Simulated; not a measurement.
**AgCl: density, localisation and related maps**

```
Ag Cl
1.0
     0.00000    0.00000    5.61205
     0.00000   -5.83653    0.00000
     5.83653    0.00000    0.00000
Ag Cl
4 4
Cartesian
  0.1310 -2.9183 0.0000
  3.0493 0.0000 0.0000
  3.0493 -2.9183 2.8060
  0.1310 0.0000 2.8060
  2.5195 -2.9183 0.0000
  5.4378 0.0000 0.0000
  5.4378 -2.9183 2.8060
  2.5195 0.0000 2.8060
```

Space group Fmm2; changed on purpose from its base cell (mode 4 frozen in at -0.383 Å, equal normal strain along x and y +0.0400); not relaxed (largest force 0.9 eV/Å).

These are results of an electronic-structure code, DFT PBE, scalar-relativistic, plane waves, PAW, not measurements.

The density is the valence pseudo-density of a PAW calculation; it isn't the true density close to the nuclei.

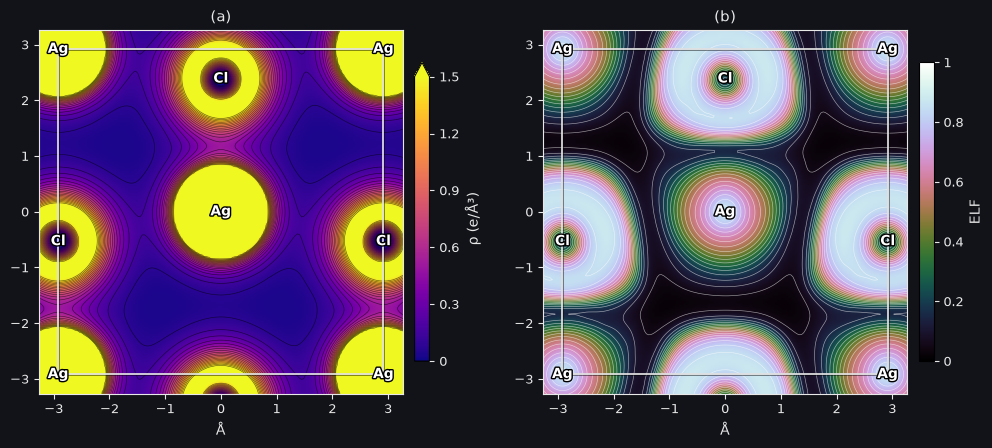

Figure 1. (a) valence charge density (pseudo); (b) ELF on the (100) plane of the conventional cell.

Question: What do the fields say about this system?

Answer: The plane passes through Ag and Cl nuclei.
Ag–Cl (2.39 Å): ρ at the midpoint is about 0.5 e/Å³; the ELF peaks at about 0.85 in the valence shell of Cl, 0.7 Å from its nucleus, and is about 0.20 at the midpoint; no localised pair shows between them.
Between the atoms the lowest density in this plane is 0.03 e/Å³.
The features right at Ag lie inside the PAW spheres, where the map follows smoothed inner orbitals and isn't to be read closely.

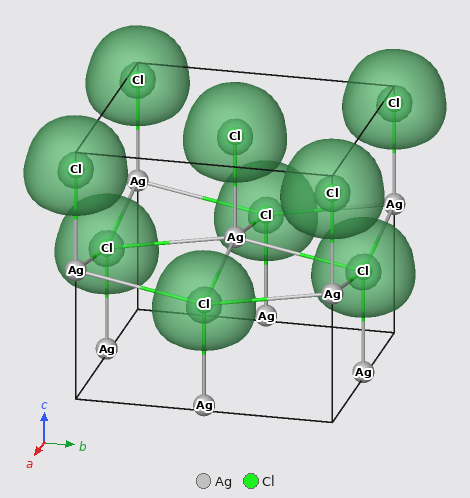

Figure 2. Isosurface of the electron localisation function at 0.7 (green), seen at an oblique angle. Core shells and regions of very low density are left out. Sticks mark near contacts.

Question: Identify the bonds, lone pairs and shells in this picture.

Answer: The ELF exceeds this value in four regions wrapped around Cl (the valence shell of each), counted in one cell of 8 atoms. Any copies at cell faces, edges or corners count once.

Question: Does the calculation make it a metal, or give it a gap?

Answer: It is gapped, with a Kohn–Sham gap of 1.2 eV on the k-point mesh, an upper bound to the gap of this method.

Time and hardware: the PBE single point behind this (2 atoms in its input) needed 9.1 s on one thread of Arm Neoverse V1. Command: `dft run input.yaml --threads 1 --pin off --max-ram 2048MiB --backend cpu --events-out ev --progress --plain --runs-dir out`. The host was shared, and the program was a development build.
